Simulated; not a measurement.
System: F on a slab of content Ag.

The given structure:
```yaml
crystal:
  lattice:
    - [2.87100, 0.00000, 0.00000]
    - [-1.43550, 2.48630, 0.00000]
    - [0.00000, 0.00000, 33.34160]
  atoms:
    - { symbol: Ag, position: [0.33333, 0.66667, 0.25494] }
    - { symbol: Ag, position: [0.00000, 0.00000, 0.32495] }
    - { symbol: Ag, position: [0.66667, 0.33333, 0.39497] }
    - { symbol: Ag, position: [0.00000, 0.00000, 0.46499] }
    - { symbol: Ag, position: [0.33333, 0.66667, 0.53523] }
    - { symbol: Ag, position: [0.00000, 0.00000, 0.60507] }
    - { symbol: Ag, position: [0.66667, 0.33333, 0.67463] }
    - { symbol: Ag, position: [0.00000, 0.00000, 0.74462] }
```

One of the inputs:
```
crystal:
  lattice:
    - [2.8709531734, 0.0, 0.0]
    - [-1.4354765867, 2.4863183812, 0.0]
    - [0.0, 0.0, 35.3416030474]
  atoms:
    - { symbol: Ag, position: [0.3333333333, 0.6666666667, 0.2405097468] }
    - { symbol: Ag, position: [0.0, 0.0, 0.3065654579] }
    - { symbol: Ag, position: [0.6666666667, 0.3333333333, 0.372621169] }
    - { symbol: Ag, position: [0.0, 0.0, 0.4386768801] }
    - { symbol: Ag, position: [0.3333333333, 0.6666666667, 0.504943395] }
    - { symbol: Ag, position: [0.0, 0.0, 0.5708283283] }
    - { symbol: Ag, position: [0.6666666667, 0.3333333333, 0.6364493817] }
    - { symbol: Ag, position: [0.0, 0.0, 0.7024850107] }
    - { symbol: F, position: [0.0, 0.0, 0.7596414447] }
basis:
  ecutwfc: 420
kpoints:
  mp_grid: { grid: [12, 12, 1] }
hamiltonian:
  xc: pbesol
scf:
  occupations: { method: gaussian, width: 0.1 }
output:
  forces: true
  eigenvalues: true
  write_density: true
  write_potential: true
  elf: true
  volumetric_format: npy
relax:
  adjacent_minimum: "off"
  f_tol: 0.03
  max_steps: 70
  constraints: [{ sites: [0, 1, 2, 3] }]
efield:
  axis: 3
  dipole_correction: true
  ramp_width: 0.04
```

Launched with:
```bash
dft run input.yaml --threads 2 --pin off --max-ram 5120MiB --backend cpu --events-out ev --progress --plain --runs-dir out
```

Computed with an electronic-structure code: adsorption at several starting sites on a slab cut from the named crystal, one adsorbate a surface cell, the lower planes held, the adsorption energy counts from the clean slab and the free, spin-polarised adsorbate, negative where bound, plane waves with PAW datasets, Γ-centred k mesh. Level: PBEsol, no spin polarisation.

```csv
setting,value
crystal formula,Ag
crystal space group number,194
Miller index h,0
Miller index k,0
Miller index l,1
top plane,Ag
bottom plane,Ag
planes,8
surface cell,"(1, 1)"
slab thickness as cut,16.34 Å
vacuum,17 Å
surface area,7.138 Å²
wave cutoff,420 eV
k mesh,12×12×1
occupations,Gaussian
smearing width,0.1 eV
boundary,dipole corrected
adsorbate,F
```

Sites are named by a rule of distances and placed in fractions of the cell vectors a and b; the slab's top layers relax too; key: 1 = top site at (0.00, 0.00); 2 = hollow site at (0.33, 0.67).

Predict the adsorption energy of each starting site.

Among these starts the lowest is no. 2, at −3.167 eV; no. 1 is 0.866 eV higher.

```csv
starting site,adsorption energy (eV),height over highest slab atom (Å),dipole change (e Å)
no. 1,-2.301,1.961,-0.240
no. 2,-3.167,1.447,-0.193
```

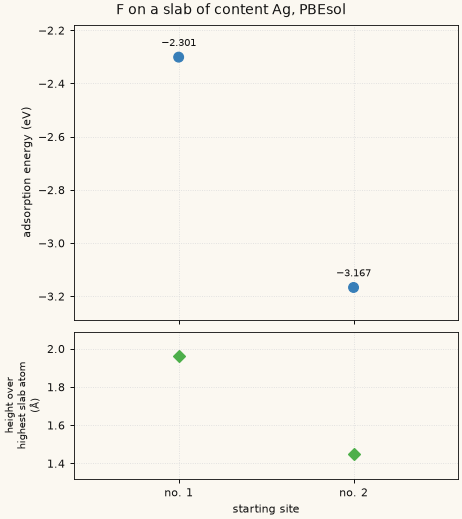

Note: no spin polarisation, a magnetic state may lie lower; xc potential rough in thin density.

Time and hardware: 3 timed runs behind this (PBEsol relaxation; inputs of 8 to 9 atoms) took 34 to 64 s of wall time each, on 2 threads of Intel Xeon 6975P-C (Granite Rapids). The hosts were shared, and the program was a development build.
